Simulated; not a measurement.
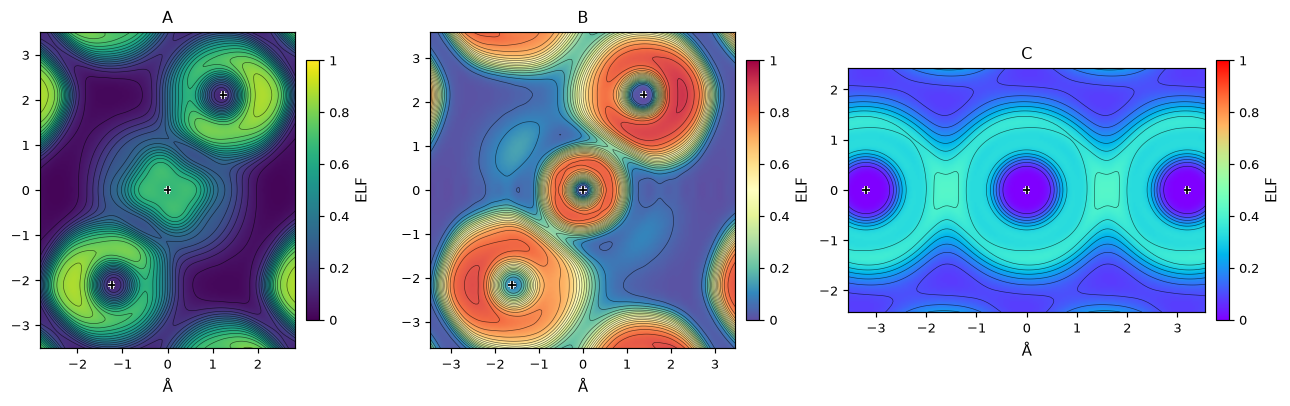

The electron localisation function of 3 systems, each on a plane through atoms (crosses mark nuclei in the plane).

Method: Kohn-Sham DFT of a periodic cell, PBEsol, built-in PAW.

System 1: Sn, the (001) plane of the conventional cell. Space group P-1; a structure from a database of computed crystals, not necessarily the ambient phase; changed on purpose from its base cell (atoms moved at random by about 0.05 A).

System 2: ZrSeS, the (110) plane of the conventional cell. Space group P3m1; a cell that goes back to a database of computed crystals (as listed there, or changed since), not necessarily the ambient phase; computed pressure about −2 GPa in this cell.

System 3: PtSe2, the (110) plane of the conventional cell. Space group P-3m1; not relaxed (largest force 1.2 eV/Å); computed pressure about 12 GPa in this cell.

> Which map belongs to which system?

Panel A is system 3, PtSe2: the plane holds Pt and Se. Pt–Se (2.44 Å): the ELF is about 0.50 at the midpoint. Panel B is system 2, ZrSeS: the plane holds Zr, Se and S. Zr–S (2.57 Å): the ELF peaks at about 0.85 in the valence shell of S, 0.8 Å from its nucleus, and is about 0.40 at the midpoint. Panel C is system 1, Sn: the plane holds Sn.

Wall-clock times: PBEsol band structure (3 atoms), 18 s; PBEsol single point (2 runs, 2 to 3 atoms), 5.7 to 65 s each. They ran on one thread of Intel Xeon at 2.3 GHz. The times give a sense of scale, and aren't a controlled comparison. The hosts were shared with other jobs. The program was a development build.
